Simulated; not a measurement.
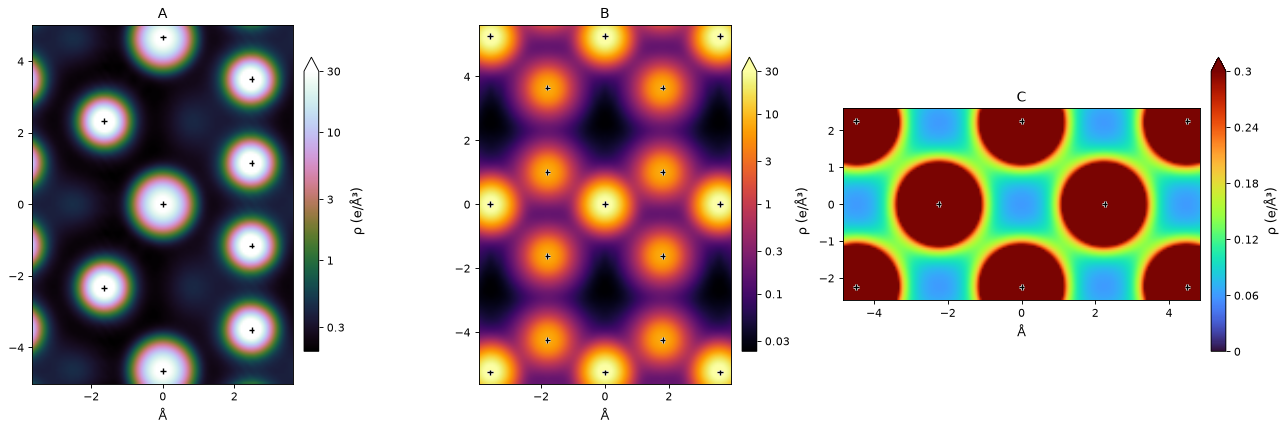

The valence charge density (pseudo) of 3 systems, each on a plane through atoms (crosses mark nuclei in the plane).

Computed with DFT PBE, scalar-relativistic, plane waves, PAW.

System 1: Cd, the (010) plane of the conventional cell. Space group Fm-3m; a cell that goes back to a database of computed crystals (as listed there, or changed since), not necessarily the ambient phase.

System 2: HfNi₅, the (011) plane of the conventional cell. Space group F-43m; a cell that goes back to a database of computed crystals (as listed there, or changed since), not necessarily the ambient phase; computed pressure about 8 GPa in this cell; spin-polarised.

```
Hf Ni
1.0
     6.59605    0.00000    0.00000
     0.00000    0.00000   -6.59605
     0.00000    6.59605    0.00000
Hf Ni
4 20
Cartesian
  0.0000 0.0000 -3.2980
  3.2980 3.2980 -3.2980
  3.2980 0.0000 0.0000
  0.0000 3.2980 0.0000
  5.7782 2.4802 -4.1159
  2.4802 5.7782 -4.1159
  2.4802 2.4802 -0.8178
  5.7782 5.7782 -0.8178
  5.7782 0.8178 -5.7782
  2.4802 4.1159 -5.7782
  2.4802 0.8178 -2.4802
  5.7782 4.1159 -2.4802
  1.6490 1.6490 -4.9470
  4.9470 4.9470 -4.9470
  4.9470 1.6490 -1.6490
  1.6490 4.9470 -1.6490
  4.1159 2.4802 -5.7782
  0.8178 5.7782 -5.7782
  0.8178 2.4802 -2.4802
  4.1159 5.7782 -2.4802
  4.1159 0.8178 -4.1159
  0.8178 4.1159 -4.1159
  0.8178 0.8178 -0.8178
  4.1159 4.1159 -0.8178
```

System 3: HfO₂, the (100) plane of the conventional cell. Space group P4₂/nmc; a cell that goes back to a database of computed crystals (as listed there, or changed since), not necessarily the ambient phase.

```
Hf O
1.0
     3.60430    0.00000    0.00000
     0.00000    3.60430    0.00000
     0.00000    0.00000    5.26397
Hf O
2 4
Direct
  0.50000 0.50000 0.50000
  0.00000 0.00000 0.00000
  0.00000 0.50000 0.69325
  0.50000 0.00000 0.80675
  0.50000 0.00000 0.30675
  0.00000 0.50000 0.19325
```

> Match each panel to its system.

Panel A is system 2, HfNi₅: the plane holds Hf and Ni. Ni–Ni (2.31 Å): the density is about 0.42 e/Å³ at the midpoint. Panel B is system 3, HfO₂: the plane holds Hf and O. Hf–O (2.07 Å): ρ is about 0.81 e/Å³ halfway. Panel C is system 1, Cd: the plane holds Cd. Cd–Cd (3.18 Å): the density is about 0.14 e/Å³ at the midpoint.

Wall-clock times: PBE cell relaxation, 2.9 s on 2 threads; PBE single point (2 runs, 6 atoms), 80 s to 1.8 min each on one thread. They ran on Arm Neoverse V2 or Intel Xeon Platinum 8375C (Ice Lake). Launch command of the longest: `dft run input.yaml --threads 1 --pin off --max-ram 2560MiB --backend cpu --events-out ev --progress --plain --runs-dir out`. The times give a sense of scale, and aren't a controlled comparison. The hosts were shared, so the times are rough. The program was a development build.
